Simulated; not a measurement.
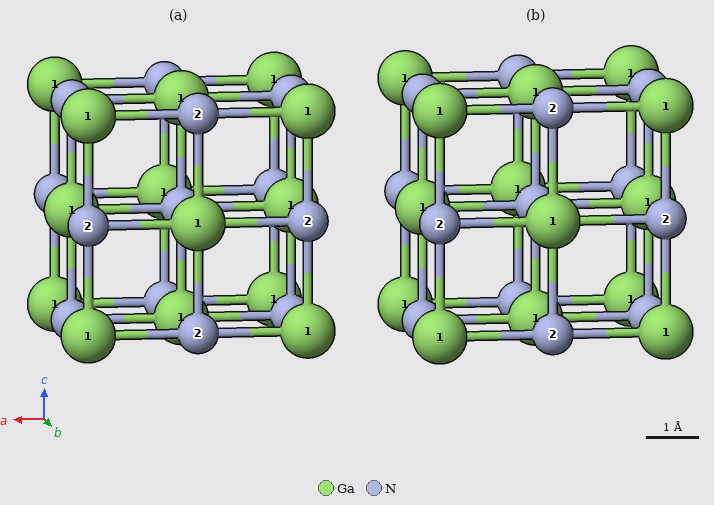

Left: a symmetric starting cell of GaN. Right: the same structure after one change, at the same scale. The picture is a ball-and-stick view of the conventional cell (4 times the calculation's cell), seen from a free direction. Lengths and directions refer to the drawn axes.

These are results of DFT PBEsol, scalar-relativistic, plane waves, PAW, not measurements. Set-up: plane-wave cutoff 420 eV; k-point mesh 14 × 14 × 14; occupations gaussian; smearing width 0.05 eV; no spin polarisation.

**Which change leads from the left to the right?**

All lengths are scaled by +3.0 % (volume +9.2 %), the atoms keeping their fractional coordinates. No relaxation follows. The starting cell wasn't computed here and needn't be at equilibrium, so the pressure needn't be due to the change alone.

**How do the computed properties respond?**

The pressure is −21.4 GPa (not all of it need come from the change, since the unchanged cell can be under pressure at this level too). All forces vanish by symmetry. Among the bonded contacts that change: Ga–N 2.135 → 2.199 Å. The space group stays Fm-3m (No. 225).

The PBEsol single point behind this (2 atoms in its input) took 2.4 s of wall time on one thread (processor not recorded). The program was a development build.
